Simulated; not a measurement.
System: AlRh.

```
CELL_PARAMETERS angstrom
2.97772 0.00000 0.00000
0.00000 2.97772 0.00000
0.00000 0.00000 2.97772
ATOMIC_POSITIONS crystal
Al 0.00000 0.00000 0.00000
Rh 0.50000 0.50000 0.50000
```

Space group Pm-3m; a cell that goes back to a database of computed crystals (as listed there, or changed since), not necessarily the ambient phase; computed without spin polarisation.

These are results of DFT, r2SCAN, PAW with the program's default frozen-core files, scalar-relativistic; relaxation of cell and atoms, not measurements.

### What can the converged valence pseudo-density and electron localisation function tell about the bonding?

Al–Rh (2.58 Å): ρ at the midpoint is about 0.35 e/Å³; the ELF is about 0.35 at the midpoint.

### Does the calculation give a band gap?

It is gapless in this calculation (a metal or semimetal).

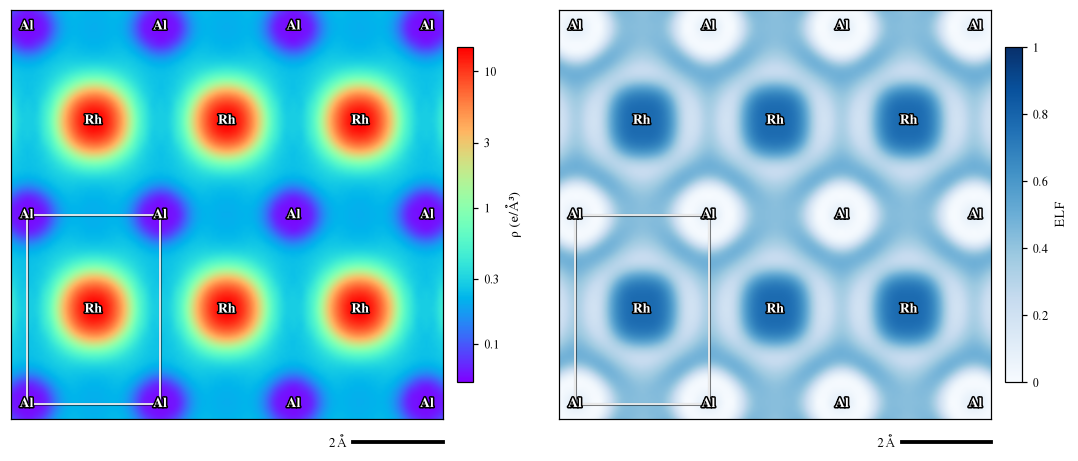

Computed valence pseudo-density and electron localisation function on the (11̄0) plane of the conventional cell, in this order. 

The density is the valence pseudo-density of a PAW calculation; it isn't the true density close to the nuclei.

Time and hardware: a run of the r2SCAN relaxation behind this (2 atoms in its input) took 18 s (wall time) on one thread of Arm Neoverse V1, with a peak memory of 0.41 GiB. The command was `dft run input.yaml --threads 1 --pin off --max-ram 3072MiB --backend cpu --events-out ev --progress --plain --runs-dir out`. The host was shared, and the program was a development build.
